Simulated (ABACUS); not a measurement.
Consider SiO₂.

```cif
data_structure
_symmetry_space_group_name_H-M 'P 1'
_symmetry_Int_Tables_number 1
_cell_length_a 8.2771
_cell_length_b 8.8087
_cell_length_c 4.9620
_cell_angle_alpha 90.000
_cell_angle_beta 90.000
_cell_angle_gamma 90.000
_cell_volume 361.78
loop_
_atom_site_label
_atom_site_type_symbol
_atom_site_fract_x
_atom_site_fract_y
_atom_site_fract_z
_atom_site_occupancy
Si1 Si 0.06267 0.83578 0.50446 1
Si2 Si 0.06267 0.33578 0.00446 1
Si3 Si 0.56267 0.16422 0.50446 1
Si4 Si 0.56267 0.66422 0.00446 1
Si5 Si 0.43733 0.83578 0.50446 1
Si6 Si 0.43733 0.33578 0.00446 1
Si7 Si 0.93733 0.16422 0.50446 1
Si8 Si 0.93733 0.66422 0.00446 1
O1 O 0.95668 0.28330 0.74863 1
O2 O 0.95668 0.78330 0.24863 1
O3 O 0.50000 0.00000 0.60342 1
O4 O 0.50000 0.50000 0.10342 1
O5 O 0.04332 0.71670 0.74863 1
O6 O 0.04332 0.21670 0.24863 1
O7 O 0.75000 0.65619 0.91742 1
O8 O 0.75000 0.15619 0.41742 1
O9 O 0.45668 0.71670 0.74863 1
O10 O 0.45668 0.21670 0.24863 1
O11 O 0.25000 0.34381 0.91742 1
O12 O 0.25000 0.84381 0.41742 1
O13 O 0.54332 0.28330 0.74863 1
O14 O 0.54332 0.78330 0.24863 1
O15 O 0.00000 0.00000 0.60342 1
O16 O 0.00000 0.50000 0.10342 1
```

Space group Ama2; a structure from a database of computed crystals, not necessarily the ambient phase; not relaxed (largest force 0.7 eV/Å); computed pressure about 8 GPa in this cell.

Level of theory: ABACUS 3.10.1, Kohn-Sham DFT of a periodic cell, PBE, PseudoDojo NC SR 0.4.1 PBE standard.

### What will maps of the valence pseudo-density and electron localisation function show?

Si–O (1.61 Å): ρ is about 1.1 e/Å³ halfway; the ELF peaks at about 0.85 between the atoms: a shared but strongly polarised pair.

### Metal or insulator at this level of theory?

It is gapped, with a Kohn–Sham gap of 6.7 eV on the k-point mesh, an upper bound to the gap of this method.

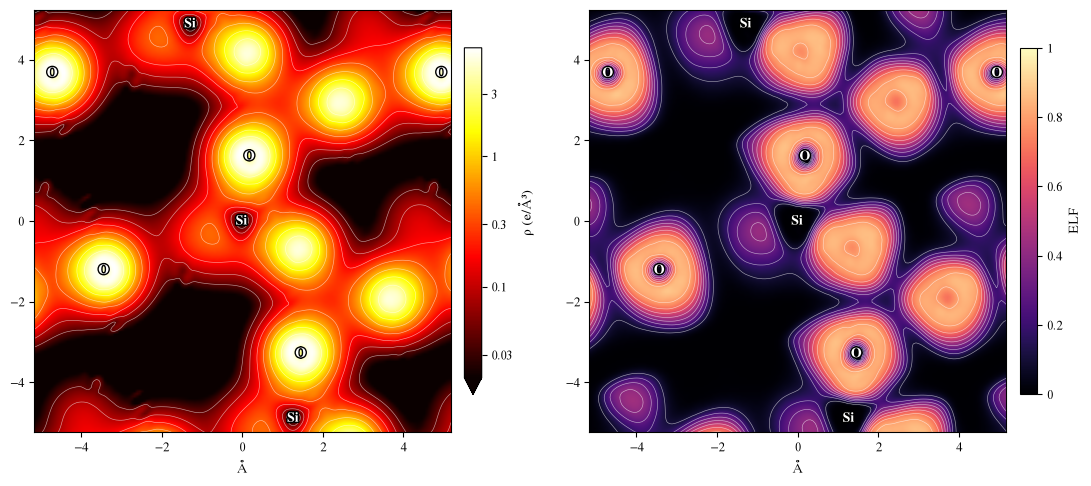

Computed valence pseudo-density and electron localisation function on the (111) plane of the conventional cell, in this order. Atoms just off the plane (Si, 0.7 Å away and O, 0.4 Å away) can leave unmarked features too.

Run time: the PBE single point behind this (12 atoms in its input) took 19 s of wall time on 4 MPI ranks of Intel Xeon 6975P-C (Granite Rapids). The command was `OMP_NUM_THREADS=1 mpirun -np 4 abacus > log`. The host was shared with other jobs.
